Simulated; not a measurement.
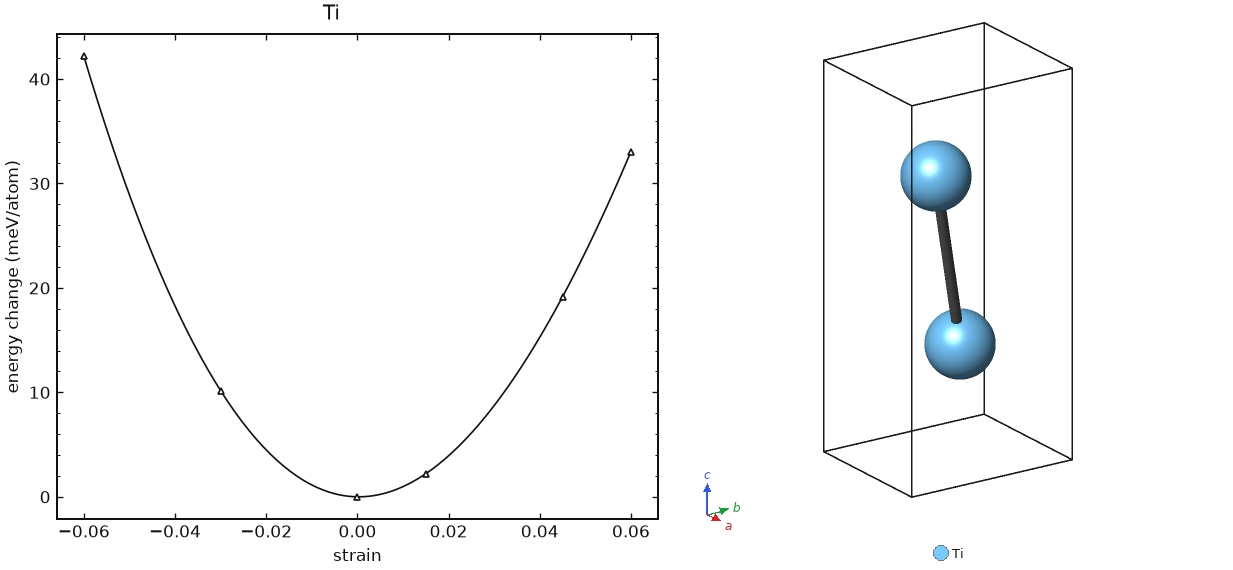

Plotted: energy change against strain for Ti, space group P6_3/mmc (No. 194). The cell is drawn beside the plot.

Starting cell:
```xyz
2
Lattice="2.9385 0.0000 0.0000 -1.4692 2.5448 0.0000 0.0000 0.0000 4.6506" Properties=species:S:1:pos:R:3 pbc="T T T"
Ti    0.0000    1.6965    1.1627
Ti    1.4692    0.8483    3.4880
```

Computed with an electronic-structure code: homogeneous strain of a crystal along one Voigt pattern with engineering shear, fractional coordinates fixed, by plane-wave density functional theory with PAW datasets, free energies less that of the undisturbed cell; scalar-relativistic. Level: PBE, no spin polarisation.

wave cutoff 420 eV; k mesh 24×24×14; occupations Gaussian; smearing width 0.15 eV; k shift (0, 0, 0) (mesh steps); start relaxed; strain pattern (0, 1, 0, 0, 0, 0) (xx yy zz yz xz xy with engineering shear).

Question: Does the undistorted structure sit at the bottom of the curve?

Answer: Yes: the energy rises on both sides of the starting structure, which is therefore a minimum along this path.

Cost: 6 of the runs behind this (PBE single point; inputs of 2 atoms) took 17 to 44 s of wall time each (median 37 s), on one thread of Arm Neoverse V1. Launch command: `dft run input.yaml --threads 1 --pin off --max-ram 2560MiB --backend cpu --events-out ev --progress --plain --runs-dir out`. The hosts were shared, and the program was a development build.
